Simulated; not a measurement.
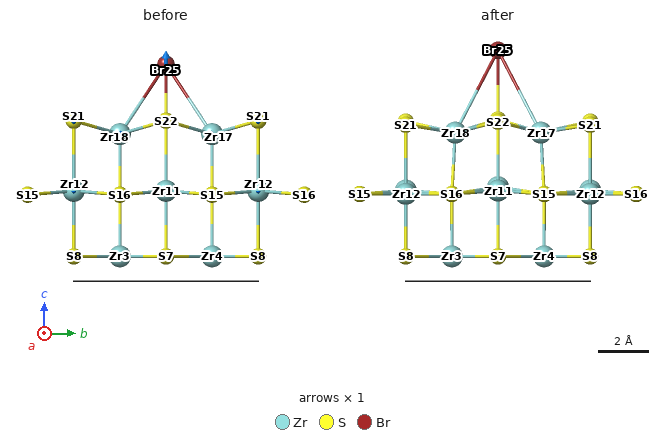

The structure of a slab of composition Zr12S12Br (cut from the Fm-3m phase) before (left) and after (right) a constrained relaxation, at one scale. The blue arrows give the displacements, at their true length.

Style: ball-and-stick. Shown: the cell of the calculation, outlined in the plane, without the vacuum (origin shifted), along the a axis.

Case: Br put at a top S site. The slab is the (1 0 0) face of ZrS with Br on it. 8 atoms are held fixed.

Theory: DFT PBE, scalar-relativistic, plane waves, PAW.

The input:
```yaml
crystal:
  lattice:
    - [7.3942441835, 0.0, 0.0]
    - [0.0, 7.3942441835, 0.0]
    - [0.0, 0.0, 24.2285202039]
  atoms:
    - { symbol: Zr, position: [0.25, 0.25, 0.3508262134] }
    - { symbol: Zr, position: [0.25, 0.75, 0.3508262134] }
    - { symbol: Zr, position: [0.75, 0.25, 0.3508262134] }
    - { symbol: Zr, position: [0.75, 0.75, 0.3508262134] }
    - { symbol: S, position: [0.5, 0.5, 0.3508262134] }
    - { symbol: S, position: [0.5, 0.0, 0.3508262134] }
    - { symbol: S, position: [0.0, 0.5, 0.3508262134] }
    - { symbol: S, position: [0.0, 0.0, 0.3508262134] }
    - { symbol: Zr, position: [0.5, 0.5, 0.4591863203] }
    - { symbol: Zr, position: [0.5, 0.0, 0.4591863203] }
    - { symbol: Zr, position: [0.0, 0.5, 0.4591863203] }
    - { symbol: Zr, position: [0.0, 0.0, 0.4591863203] }
    - { symbol: S, position: [0.75, 0.75, 0.4528881994] }
    - { symbol: S, position: [0.75, 0.25, 0.4528881994] }
    - { symbol: S, position: [0.25, 0.75, 0.4528881994] }
    - { symbol: S, position: [0.25, 0.25, 0.4528881994] }
    - { symbol: Zr, position: [0.75, 0.75, 0.5531472167] }
    - { symbol: Zr, position: [0.75, 0.25, 0.5531472167] }
    - { symbol: Zr, position: [0.25, 0.75, 0.5531472167] }
    - { symbol: Zr, position: [0.25, 0.25, 0.5531472167] }
    - { symbol: S, position: [0.0, 0.0, 0.5753322786] }
    - { symbol: S, position: [0.0, 0.5, 0.5753322786] }
    - { symbol: S, position: [0.5, 0.0, 0.5753322786] }
    - { symbol: S, position: [0.5, 0.5, 0.5753322786] }
    - { symbol: Br, position: [0.5, 0.5, 0.6686107777] }
basis:
  ecutwfc: 420
kpoints:
  mp_grid: { grid: [4, 4, 1] }
hamiltonian:
  xc: pbe
scf:
  occupations: { method: gaussian, width: 0.1 }
output:
  forces: true
  eigenvalues: true
  write_density: true
  write_potential: true
  elf: true
  volumetric_format: npy
relax:
  adjacent_minimum: "off"
  f_tol: 0.03
  max_steps: 70
  constraints: [{ sites: [0, 1, 2, 3, 4, 5, 6, 7] }]
efield:
  axis: 3
  dipole_correction: true
  ramp_width: 0.04
```

Run as
```bash
dft run input.yaml --threads 4 --pin off --max-ram 10240MiB --backend cpu --events-out ev --progress --plain --runs-dir out
```

Q: Describe what moved and what it gained.

A: The atom that moves furthest is Br25 (0.56 Å along the normal (+c)). Largest moves by element: Br 0.56 Å, Zr 0.20 Å, S 0.16 Å. The lattice vectors keep their values. Among the contacts that change: S24–Br25 2.260 → 2.771 Å, Zr17–Zr18 3.697 → 3.429 Å, Zr17–Br25 3.829 → 4.093 Å, Zr12–Zr17 3.467 → 3.727 Å. Bond angles that change, for instance: Zr17–S21–Zr20 156.8° → 167.1°, S16–Zr20–S21 101.6° → 92.0°, Zr17–S23–Zr18 87.7° → 96.5°. The energy falls by 1.151 eV per cell of the calculation in 8 geometry steps. Largest force component left free by the constraints: 3.8 eV/Å at the start, 0.029 eV/Å at the end. Cost: 5.4 min on 4 threads of Arm Neoverse V2, with other jobs on the host, peak memory 3.3 GiB.

Limits of the set-up: the cell has an odd number of electrons but was run without spin polarisation; the periodic images lie only 7.4 Å apart, so the values are limited by the cell's size.
